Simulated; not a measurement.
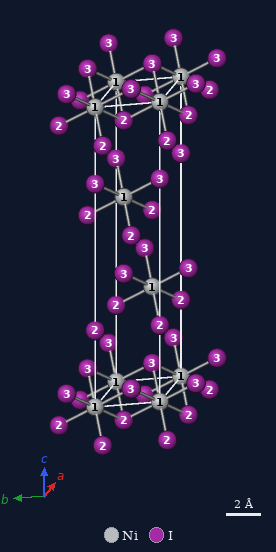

This is solid NiI2 (set up in R-3m). The picture is a ball-and-stick view of the conventional cell (3 times the calculation's cell), seen from a free direction. Lengths and directions refer to the drawn axes.

Computed with DFT PBE+D3(BJ), scalar-relativistic, plane waves, PAW. Settings: plane-wave cutoff 420 eV; k-point mesh 12 × 12 × 12; occupations gaussian; smearing width 0.1 eV; collinear spin.

The variant: The volume is changed by +3.0 %. The cell's shape and the atoms are relaxed at that volume.

Input file:
```yaml
crystal:
  lattice:
    - [1.9707056345, 1.1377874286, 6.5250163764]
    - [-1.9707056345, 1.1377874286, 6.5250163764]
    - [0.0, -2.2755748572, 6.5250163764]
  atoms:
    - { symbol: Ni, position: [0.0, 0.0, 0.0], spin: 1.37 }
    - { symbol: I, position: [0.2554613594, 0.2554613594, 0.2554613594], spin: 0.25 }
    - { symbol: I, position: [0.7445386406, 0.7445386406, 0.7445386406], spin: 0.25 }
basis:
  ecutwfc: 420
kpoints:
  mp_grid: { grid: [12, 12, 12] }
hamiltonian:
  xc: pbe
  dispersion: d3bj
scf:
  occupations: { method: gaussian, width: 0.1 }
output:
  forces: true
  stress: true
  eigenvalues: true
  populations: true
magnetization:
  spin_polarized: true
relax:
  adjacent_minimum: "off"
  f_tol: 0.01
  max_steps: 30
  cell: { stress_tol: 0.1, fix: [volume] }
```

Run as
```bash
dft run input.yaml --threads 1 --pin off --max-ram 2560MiB --backend cpu --events-out ev --progress --plain --runs-dir out
```

What does the calculation give for the changed structure?

The volume changes by +3.0 %, with a = b 3.903 → 3.921 Å (+0.5 %), c 19.383 → 19.779 Å (+2.0 %). The largest moves relative to the cell, 0.031 Å, are those of I2 and I3. I2 goes along +c. Ni stays in place. Some distances before and after: I–Ni 2.712 → 2.721 Å. The space group stays R-3m (No. 166). Energy change: +1.5 meV per atom. Pressure: 0.0 GPa before, −0.5 GPa after. The absolute magnetisation per cell goes from 2.06 to 2.07 μB (net moment 1.99 and 1.99 μB). The gap on the k-mesh: 0.04 eV before, 0.11 eV after.

The changed structure in the same view:

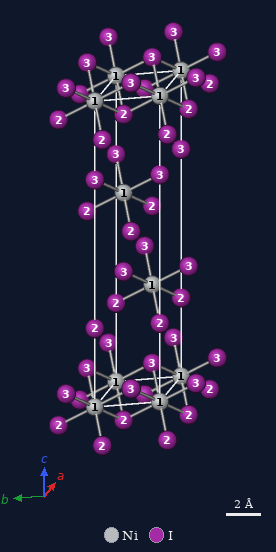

Wall times with 3 atoms in the input: PBE+D3(BJ) cell relaxation, 84 s; PBE+D3(BJ) fixed-volume relaxation, 3.3 min. They ran on one thread of Intel Xeon 6975P-C (Granite Rapids). The times give a sense of scale, and aren't a controlled comparison. The hosts were shared, and the program was a development build.
